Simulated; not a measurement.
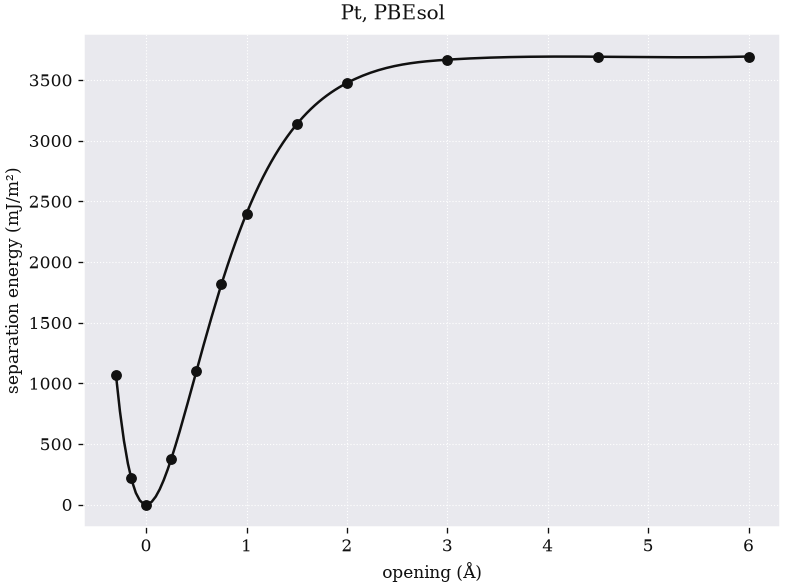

The picture above shows the separation energy against opening for Pt, space group Fm-3m (No. 225).

Starting cell:
```yaml
crystal:
  lattice:
    - [1.95903, -1.95903, 0.00000]
    - [1.95903, 0.00000, -1.95903]
    - [7.83612, 7.83612, 7.83612]
  atoms:
    - { symbol: Pt, position: [0.66667, 0.66667, 0.08332] }
    - { symbol: Pt, position: [0.00000, 0.00000, 0.91665] }
    - { symbol: Pt, position: [0.33333, 0.33333, 0.24998] }
    - { symbol: Pt, position: [0.66667, 0.66667, 0.58332] }
    - { symbol: Pt, position: [0.00000, 0.00000, 0.41665] }
    - { symbol: Pt, position: [0.33333, 0.33333, 0.74998] }
```

How it was computed, with an electronic-structure code: rigid opening of a crystal across a plane by lengthening cell vector c along the normal, one cut a cell, unrelaxed, by plane-wave density functional theory with PAW datasets, free energies less that of the undisturbed cell; scalar-relativistic. Level: PBEsol, no spin polarisation.

- wave cutoff: 420 eV
- k mesh: 24×24×5
- occupations: Gaussian
- smearing width: 0.15 eV
- k shift: (0, 0, 0) (mesh steps)
- start: relaxed
- height of the cut: 0 (fraction of cell vector c)

### What work of separation does the curve reach?

The energy levels off at about 3690 mJ/m², the work of separating the two rigid halves, or 1850 mJ/m² for each new face on average.

### Is the starting structure at a minimum along this coordinate?

Yes: the energy rises on both sides of the starting structure, which is therefore a minimum along this path.

The computed values:

```tsv
opening (Å)	separation energy (mJ/m²)
-0.30	1067.5
-0.15	222.6
0.00	0.0
0.25	375.2
0.50	1097.2
0.75	1814.8
1.00	2399.2
1.50	3134.7
2.00	3475.4
3.00	3667.5
4.50	3692.1
6.00	3693.6
```

Cost: 12 of the runs behind this (PBEsol single point; inputs of 6 atoms) took 33 to 94 s of wall time each (median 42 s), on 2 threads of Arm Neoverse V2. Launch command: `dft run input.yaml --threads 2 --pin off --max-ram 5120MiB --backend cpu --events-out ev --progress --plain --runs-dir out`. The hosts were shared with other jobs. The program was a development build.
